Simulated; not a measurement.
# Calculations on YMnO3

### Relaxation

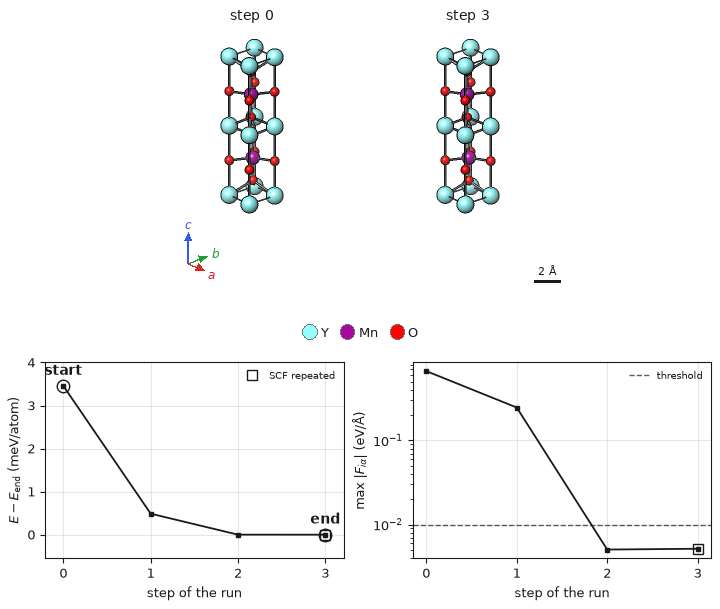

First and last geometry of a relaxation of solid YMnO3 (set up in P6_3/mmc), with the history of the run. Style: ball-and-stick. Shown: the cell of the calculation, from a free direction.

Case: the database's cell, atoms relaxed.

Computed with DFT PBEsol, scalar-relativistic, plane waves, PAW.

Input file:
```yaml
crystal:
  lattice:
    - [3.63011, 0.0, 0.0]
    - [-1.815055, 3.1437674785, 0.0]
    - [0.0, 0.0, 11.3535]
  atoms:
    - { symbol: "Y", position: [0.0, 0.0, 0.0] }
    - { symbol: "Y", position: [0.0, 0.0, 0.5] }
    - { symbol: Mn, position: [0.3333333333, 0.6666666667, 0.25], spin: 3.41 }
    - { symbol: Mn, position: [0.6666666667, 0.3333333333, 0.75], spin: 3.41 }
    - { symbol: O, position: [0.0, 0.0, 0.25] }
    - { symbol: O, position: [0.0, 0.0, 0.75] }
    - { symbol: O, position: [0.3333333333, 0.6666666667, 0.08707] }
    - { symbol: O, position: [0.6666666667, 0.3333333333, 0.58707] }
    - { symbol: O, position: [0.3333333333, 0.6666666667, 0.41293] }
    - { symbol: O, position: [0.6666666667, 0.3333333333, 0.91293] }
basis:
  ecutwfc: 420
kpoints:
  mp_grid: { grid: [12, 12, 4] }
hamiltonian:
  xc: pbesol
scf:
  occupations: { method: gaussian, width: 0.1 }
output:
  forces: true
  stress: true
  eigenvalues: true
  populations: true
magnetization:
  spin_polarized: true
relax:
  adjacent_minimum: "off"
  f_tol: 0.01
  max_steps: 40
```

Run as
```bash
dft run input.yaml --threads 2 --pin off --max-ram 5120MiB --backend cpu --events-out ev --progress --plain --runs-dir out
```

### Did the run converge, and what did it change?

It converged. The largest moves, 0.026 Å, are those of O7, O8, O9 and O10. O10 goes along +c. Y and Mn stay in place. The cell doesn't change. Among the contacts that change: Mn3–O7 1.850 → 1.876 Å, Y1–O10 2.317 → 2.306 Å. The space group stays P6_3/mmc (No. 194). Over 2 accepted moves (3 points after the start) the energy falls by 3.5 meV per atom. The largest force component goes from 0.67 to 0.0052 eV/Å. 1 step only repeated the SCF at the same geometry. Cost: 2.2 min on 2 threads of Arm Neoverse V2 (shared host), peak memory 0.86 GiB.

### Relaxation

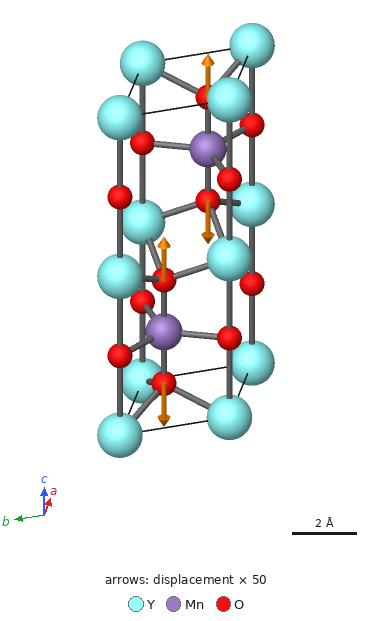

This is a relaxation of a crystal of YMnO3 (set up in P6_3/mmc) (coarse preliminary run). The starting structure is drawn; orange arrows show the displacements (the part carried along by the change of the cell is left out), magnified 50 times.

A ball-and-stick model of the cell of the calculation, seen from a free direction.

Computed with an electronic-structure code, DFT PBEsol, scalar-relativistic, plane waves, PAW.

The input:
```yaml
crystal:
  lattice:
    - [3.63011, 0.0, 0.0]
    - [-1.815055, 3.1437674785, 0.0]
    - [0.0, 0.0, 11.3535]
  atoms:
    - { symbol: "Y", position: [0.0, 0.0, 0.0] }
    - { symbol: "Y", position: [0.0, 0.0, 0.5] }
    - { symbol: Mn, position: [0.3333333333, 0.6666666667, 0.25], spin: 3.42 }
    - { symbol: Mn, position: [0.6666666667, 0.3333333333, 0.75], spin: 3.42 }
    - { symbol: O, position: [0.0, 0.0, 0.25] }
    - { symbol: O, position: [0.0, 0.0, 0.75] }
    - { symbol: O, position: [0.3333333333, 0.6666666667, 0.08707] }
    - { symbol: O, position: [0.6666666667, 0.3333333333, 0.58707] }
    - { symbol: O, position: [0.3333333333, 0.6666666667, 0.41293] }
    - { symbol: O, position: [0.6666666667, 0.3333333333, 0.91293] }
basis:
  ecutwfc: 420
kpoints:
  mp_grid: { grid: [6, 6, 2] }
hamiltonian:
  xc: pbesol
scf:
  occupations: { method: gaussian, width: 0.1 }
output:
  forces: true
  stress: true
  eigenvalues: true
  populations: true
magnetization:
  spin_polarized: true
relax:
  adjacent_minimum: "off"
  f_tol: 0.05
  max_steps: 80
  cell: { stress_tol: 0.5 }
```

Run as
```bash
dft run input.yaml --threads 2 --pin off --max-ram 5120MiB --backend cpu --events-out ev --progress --plain --runs-dir out
```

> What happened in the run?

The largest moves relative to the cell, 0.031 Å, are those of O7, O8, O9 and O10. O10 goes along +c. Mn and Y stay in place. The volume changes by −5.1 %, with a = b 3.630 → 3.566 Å (−1.8 %), c 11.354 → 11.169 Å (−1.6 %). Among the contacts that change: Y1–Y1 3.630 → 3.566 Å, Y1–O10 2.317 → 2.264 Å, Y1–O5 2.838 → 2.792 Å, Mn3–O5 2.096 → 2.059 Å. The space group stays P6_3/mmc (No. 194). Over 5 accepted moves (6 points after the start) the energy falls by 21.9 meV per atom. Largest force component: 0.67 eV/Å at the start, 0.00036 eV/Å at the end. Pressure: −7.80 GPa at the start and −0.29 GPa at the end. The SCF was repeated once at an unchanged geometry on a basis and grid sized afresh for the cell, which shifted the energy by 1.9 meV per atom at most. The run took 72 s on 2 threads of Arm Neoverse V2, with other jobs on the host, peak memory 0.54 GiB.

### A change

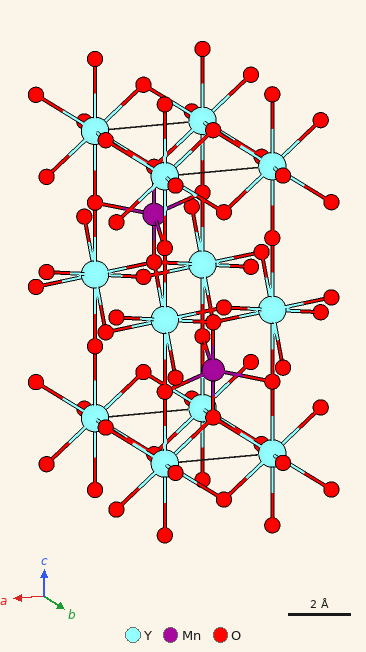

This is crystalline YMnO$_{3}$ (set up in P6_3/mmc). Style: ball-and-stick. Shown: the cell of the calculation, from a free direction.

Computed with DFT PBEsol, scalar-relativistic, plane waves, PAW. Settings: plane-wave cutoff 420 eV; k-point mesh 12 × 12 × 4; occupations gaussian; smearing width 0.1 eV; collinear spin.

Now this is done to it. The volume is changed by +10.0 %. The cell's shape and the atoms are relaxed at that volume.

The input:
```yaml
crystal:
  lattice:
    - [3.6832202214, 0.0, 0.0]
    - [-1.8416101107, 3.1897622795, 0.0]
    - [0.0, 0.0, 11.4961839861]
  atoms:
    - { symbol: "Y", position: [0.0, 0.0, 0.0] }
    - { symbol: "Y", position: [0.0, 0.0, 0.5] }
    - { symbol: Mn, position: [0.3333333333, 0.6666666667, 0.25], spin: 3.41 }
    - { symbol: Mn, position: [0.6666666667, 0.3333333333, 0.75], spin: 3.41 }
    - { symbol: O, position: [0.0, 0.0, 0.25] }
    - { symbol: O, position: [0.0, 0.0, 0.75] }
    - { symbol: O, position: [0.3333333333, 0.6666666667, 0.0847079128] }
    - { symbol: O, position: [0.6666666667, 0.3333333333, 0.5847079128] }
    - { symbol: O, position: [0.3333333333, 0.6666666667, 0.4152920872] }
    - { symbol: O, position: [0.6666666667, 0.3333333333, 0.9152920872] }
basis:
  ecutwfc: 420
kpoints:
  mp_grid: { grid: [12, 12, 4] }
hamiltonian:
  xc: pbesol
scf:
  occupations: { method: gaussian, width: 0.1 }
output:
  forces: true
  stress: true
  eigenvalues: true
  populations: true
  write_density: true
  write_potential: true
  elf: true
  volumetric_format: npy
magnetization:
  spin_polarized: true
relax:
  adjacent_minimum: "off"
  f_tol: 0.01
  max_steps: 30
  cell: { stress_tol: 0.1, fix: [volume] }
```

Command:
```bash
dft run input.yaml --threads 2 --pin off --max-ram 5120MiB --backend cpu --events-out ev --progress --plain --runs-dir out
```

### What does the calculation give for the changed structure?

The energy rises by 56.0 meV per atom. Pressure: 0.0 GPa before, −13.4 GPa after. The absolute magnetisation per cell goes from 8.16 to 8.22 μB (net moment 8.00 and 8.00 μB). The drawn cell changes as follows: a = b 3.563 → 3.688 Å (+3.5 %), c 11.166 → 11.466 Å (+2.7 %); the volume changes by +10.0 %. The largest moves relative to the cell, 0.008 Å, are those of O7, O8, O9 and O10. O10 goes along −c. Mn and Y stay in place. Among the bonded contacts that change: O–Y 2.262 → 2.341 Å, O–Y 2.791 → 2.866 Å, Mn–O 2.057 → 2.129 Å, Mn–O 1.850 → 1.893 Å. The space group stays P6_3/mmc (No. 194).

The changed structure in the same view:

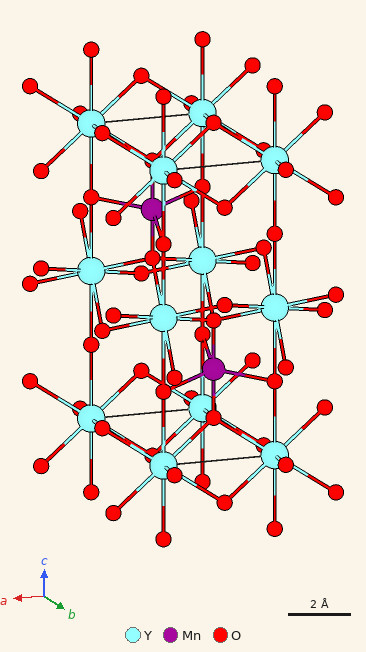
